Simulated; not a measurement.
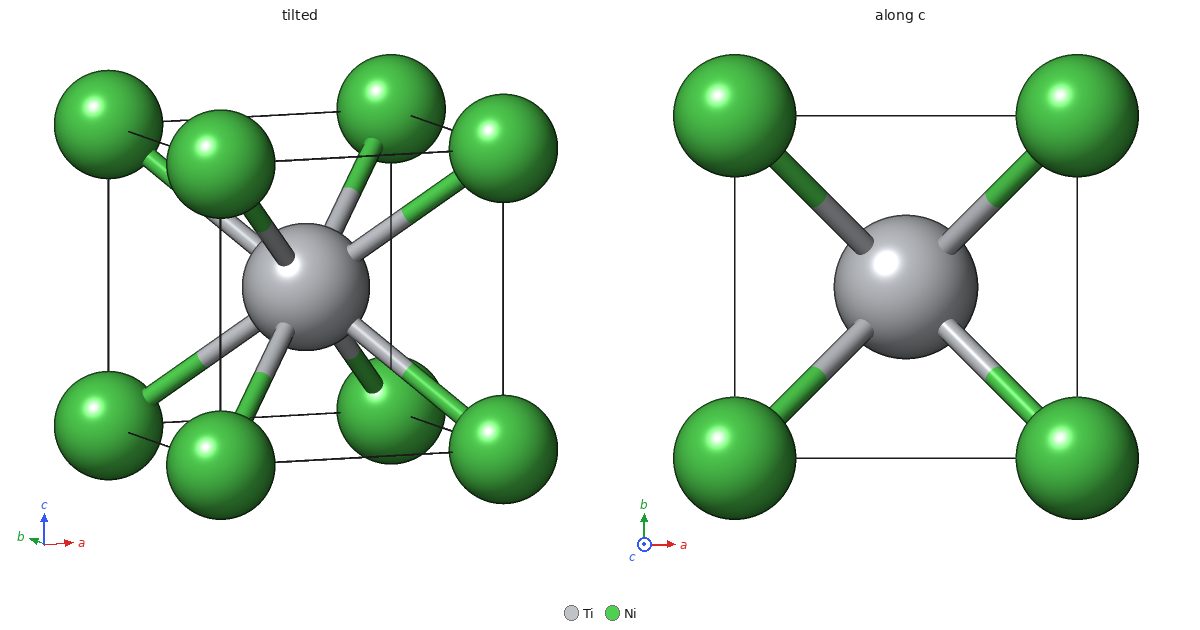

Ball-and-stick drawing of the structure, looking slightly off an axis and along the c axis. The conventional unit cell is outlined; an atom on or near a face, edge or corner is repeated at each equivalent position. Cell: a = 3.01 Å, b = 3.01 Å, c = 3.01 Å, α = 90.00°, β = 90.00°, γ = 90.00°.

The initial geometry was a structure as deposited in the Crystallography Open Database. Earlier steps of the study may have refined or changed the cell and positions. An electronic-structure calculation with the program was run on it.

Explain the picture.

Answer. The material is TiNi. Space group: Pm-3m (No. 221). Lattice: primitive cubic. Its structure type: caesium chloride (CsCl, B2) type. With Z = 1, the cell contains 1 Ti, 1 Ni. Ti bonds to eight Ni in a cubic arrangement at about 2.6 Å. About every Ni there are eight Ti in a cubic arrangement at about 2.6 Å. Some metal-metal contacts may not be counted. The bonds build a three-dimensional framework.

Method used: DFT PBE, scalar-relativistic, plane waves, PAW. It ran with an energy cutoff of 420 eV, an 18×18×18 sampling of the Brillouin zone, Gaussian smearing of 0.1 eV, no spin polarisation (a spin-restricted run, not always the ground state).

Does it come out as a metal, or with a gap?

Answer. No gap: in this calculation bands cross the Fermi level.

List the Bader charges.

Answer. Ti +1.21 e; Ni -1.21 e.

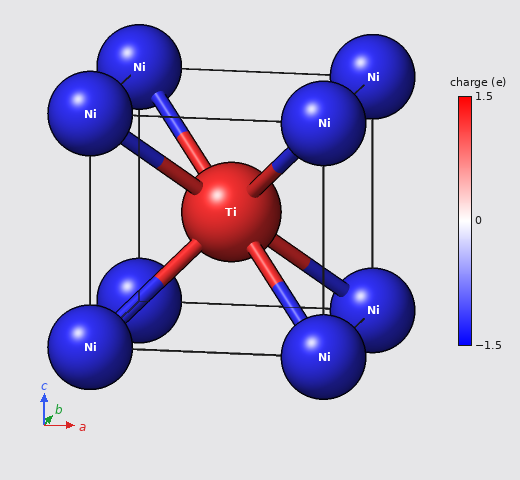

The atoms coloured by those charges. The run's cell of 2 atoms is drawn.

Can this geometry be taken as optimised?

Answer. Yes. All forces vanish to within 0.01 eV/Å. The pressure is 0.0 GPa, close to zero.

The PBE single point behind this (2 atoms in its input) took 22 s on one thread of Arm Neoverse V2, with a peak memory of 0.41 GiB. Launch command: `dft run input.yaml --threads 1 --pin off --max-ram 2560MiB --backend cpu --events-out ev --progress --plain --runs-dir out`. The host was shared, and the program was a development build.
